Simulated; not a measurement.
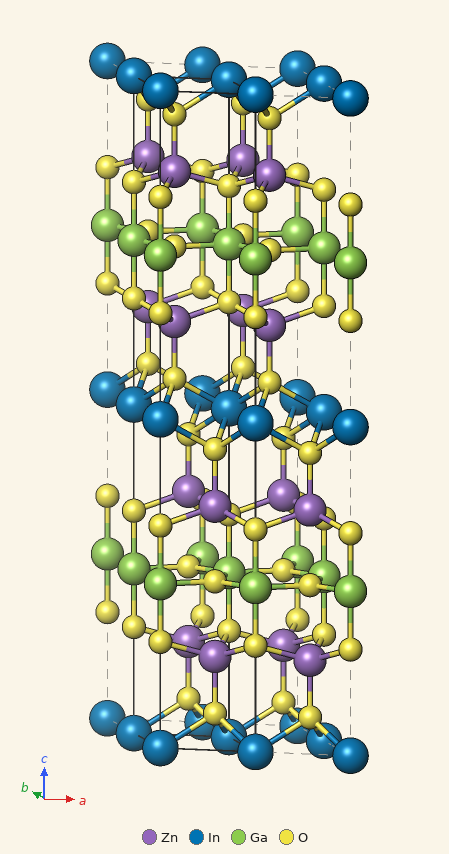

Crystal structure, ball-and-stick style, seen slightly off an axis. The drawing covers 2×2×1 cells, and the solid lines enclose one conventional unit cell. Cell: a = 3.161 Å, b = 3.161 Å, c = 21.448 Å, α = 90.00°, β = 90.00°, γ = 120.00°.

The compound is Zn2InGaO5. Space group P6_3/mmc (No. 194), lattice primitive hexagonal. One cell contains 4 Zn, 2 In, 2 Ga, 10 O, 18 atoms in all. With all contacts inside bonding distance counted, the coordination numbers are Zn 4, In 6, Ga 5 and O 3 to 4 (mean 3.8).

The cell started as a structure listed in the Materials Project. It was relaxed at fixed volume with DFT r2SCAN, scalar-relativistic, plane waves, PAW.

At this level of theory the run's own cell isn't at rest (compressed, at 29 GPa), so its distances can differ from those at equilibrium, the more so the softer the solid.

Timing: the r2SCAN fixed-volume relaxation behind this (18 atoms in its input) took 95 s of wall time on 4 threads of Intel Xeon Platinum 8259CL (Skylake/Cascade Lake), with a peak memory of 1.7 GiB. The host was shared with other jobs. The program was a development build.
